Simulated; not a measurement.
Input

```
crystal:
  lattice:
    - [3.9710518376, 0.0, 0.0]
    - [-1.9855259188, 3.4390317711, 0.0]
    - [0.0, 0.0, 5.1680081343]
  atoms:
    - { symbol: Ni, position: [0.0, 0.0, 0.0], spin: 0.8 }
    - { symbol: Ni, position: [0.0, 0.0, 0.5], spin: -0.8 }
    - { symbol: Sb, position: [0.3333333333, 0.6666666667, 0.25] }
    - { symbol: Sb, position: [0.6666666667, 0.3333333333, 0.75] }
basis:
  ecutwfc: 420
  ecutrho_ratio: 4
kpoints:
  mp_grid: { grid: [10, 10, 8] }
hamiltonian:
  xc: pbe
scf:
  occupations: { method: gaussian, width: 0.05 }
output:
  forces: true
  stress: true
  eigenvalues: true
  populations: true
  write_density: true
  write_potential: true
  elf: true
  volumetric_format: npy
magnetization:
  spin_polarized: true
```

Command:

```sh
dft run input.yaml --threads 4 --pin off --max-ram 7168MiB --backend cpu --events-out ev --progress --plain --runs-dir out
```

Below, planes, directions and counts refer to the conventional cell (a = 3.97 Å, b = 3.97 Å, c = 5.17 Å, α = 90.00°, β = 90.00°, γ = 120.00°).

Space group P6₃/mmc (the run itself found P-3m1); started from the NiSb prototype; the program warned that a starting moment wasn't kept; spin-polarised, but the moments vanished.

Theory: DFT PBE, scalar-relativistic, plane waves, PAW.

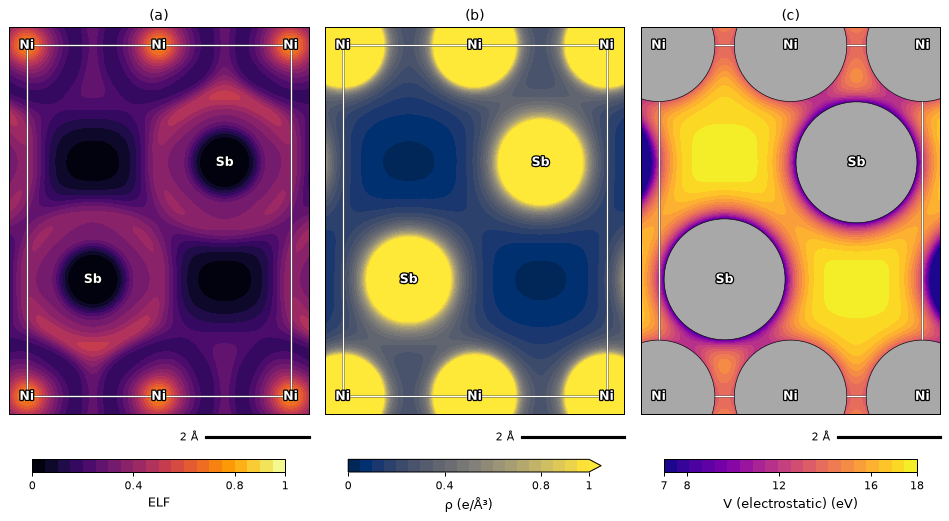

NiSb. (a) electron localisation function; (b) valence electron density; (c) electrostatic potential energy of an electron on the (110) plane of the conventional cell. Grey discs cover the atomic cores in the potential map.

Core electrons are frozen (PAW), and the valence fields are smoothed inside the atomic spheres.

Q: Read the bonding off the picture.

A: Atoms in the plane: Ni and Sb.
Ni–Ni (2.58 Å): the density is about 0.28 e/Å³ at the midpoint; the ELF is about 0.25 at the midpoint: no shared electron pair shows on this line.
Ni–Sb (2.63 Å): ρ is about 0.36 e/Å³ halfway; the ELF is about 0.45 at the midpoint.
Between the atoms the lowest density in this plane is 0.04 e/Å³.
The features right at Ni lie inside the PAW spheres, where the map follows smoothed inner orbitals and isn't to be read closely.
Outside the cores the potential energy rises away from the atoms and is highest about 2.3 Å from the nearest atoms; its zero is arbitrary.

Q: Does the calculation give a band gap?

A: It is gapless in this calculation (a metal or semimetal).

Run time: a run of the PBE single point behind this (4 atoms in its input) needed 34 s of wall time on 4 threads of Arm Neoverse V2, with a peak memory of 0.88 GiB. The host was shared, and the program was a development build.
